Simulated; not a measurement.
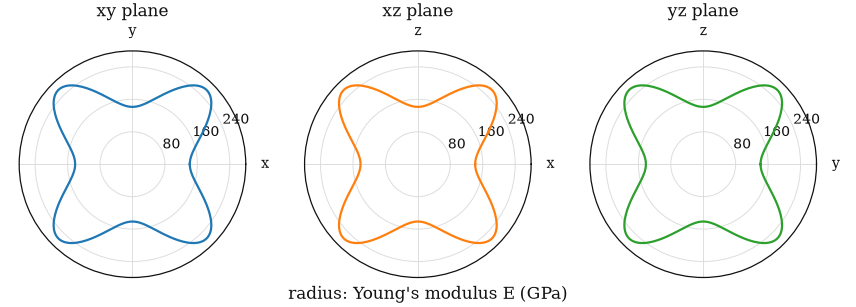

Young's modulus as a function of direction in the xy, xz and yz planes for Fe₃Si, space group Fm-3m (No. 225).

Over all directions E runs from 141 to 358 GPa, a ratio of 2.5, a strong anisotropy. E is 141 GPa along x, y and z alike, and 358 GPa along the body diagonal x + y + z. The Hill averages are K = 209 GPa and G = 96 GPa, Poisson's ratio 0.30; K/G = 2.17, above Pugh's empirical 1.75, a sign of ductile behaviour in a metal.

Computed with an electronic-structure code: elastic stress-strain coefficients at zero temperature from small strains of the given cell, Voigt order xx yy zz yz xz xy, Cartesian axes of the cell vectors; plane waves with PAW datasets, Γ-centred k mesh. Level: PBE, collinear spin. The state reached is ferromagnetic.

```csv
setting,value
wave cutoff,420 eV
k mesh,14×14×14
occupations,Gaussian
smearing width,0.2 eV
ions,relaxed
strain amplitude,0.005
```

Starting cell:
```yaml
crystal:
  lattice:
    - [0.00000, 2.79993, 2.79993]
    - [2.79993, 0.00000, 2.79993]
    - [2.79993, 2.79993, 0.00000]
  atoms:
    - { symbol: Fe, position: [0.50000, 0.50000, 0.50000] }
    - { symbol: Fe, position: [0.25000, 0.25000, 0.25000] }
    - { symbol: Fe, position: [0.75000, 0.75000, 0.75000] }
    - { symbol: Si, position: [0.00000, 0.00000, 0.00000] }
```

Keep in mind: metal sensitive to the k mesh.

The PBE elastic-constant run behind this (4 atoms in its input) needed 23 min (wall time) on one thread of Intel Xeon at 2.5 GHz (Skylake/Cascade Lake), with a peak memory of 1.2 GiB. Command: `dft run input.yaml --threads 1 --pin off --max-ram 2560MiB --backend cpu --events-out ev --progress --plain --runs-dir out`. The host was shared with other jobs. The program was a development build.
